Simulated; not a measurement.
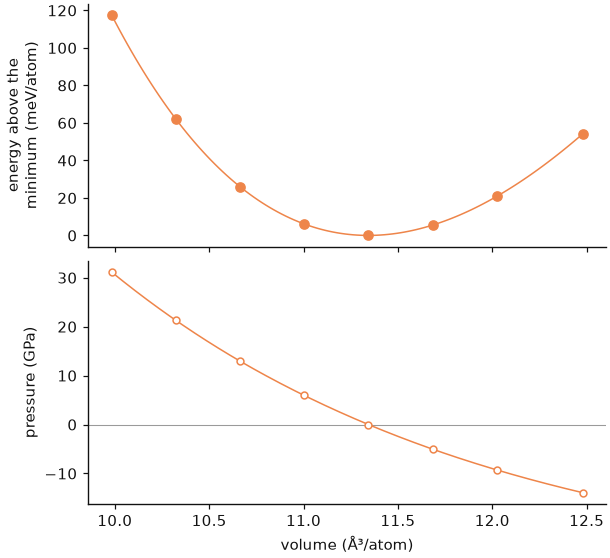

The picture above shows the energy above the minimum and pressure against volume for AlNi₃, space group Pm-3m (No. 221).

Structure:
```xyz
4
Lattice="3.5668 0.0000 0.0000 0.0000 3.5668 0.0000 0.0000 0.0000 3.5668" Properties=species:S:1:pos:R:3 pbc="T T T"
Al    0.0000    0.0000    0.0000
Ni    0.0000    1.7834    1.7834
Ni    1.7834    0.0000    1.7834
Ni    1.7834    1.7834    0.0000
```

Computed with an electronic-structure code: third-order Birch-Murnaghan fit to density functional energies at scaled volumes of the given relaxed cell, shape and atoms relaxed at each volume (as far as symmetry leaves them free); energies count from the fitted minimum; plane waves with PAW datasets, Γ-centred k mesh. Level: PBE, collinear spin.

- wave cutoff: 420 eV
- k mesh: 14×14×14
- occupations: Gaussian
- smearing width: 0.1 eV

What equilibrium volume and bulk modulus follow from the curve?

A third-order Birch–Murnaghan fit gives V0 = 11.34 Å³/atom, B0 = 182 GPa and B′ = 4.6.

Read off the course of the pressure.

It falls from 31.16 GPa at volume 9.983 Å³/atom to −13.91 GPa at 12.478 Å³/atom, and changes sign near 11.34 Å³/atom.

Is there a gap?

No, the levels on the k mesh show a metal at every point.

Wall time of the runs with 4 atoms in the input, where recorded: PBE single point (7 runs), 31 to 43 s each; PBE cell relaxation, 98 s. They ran on one thread of Arm Neoverse V1. Launch command: `dft run input.yaml --threads 1 --pin off --max-ram 2560MiB --backend cpu --events-out ev --progress --plain --runs-dir out`. This isn't a like-for-like benchmark. The hosts were shared, and the program was a development build.
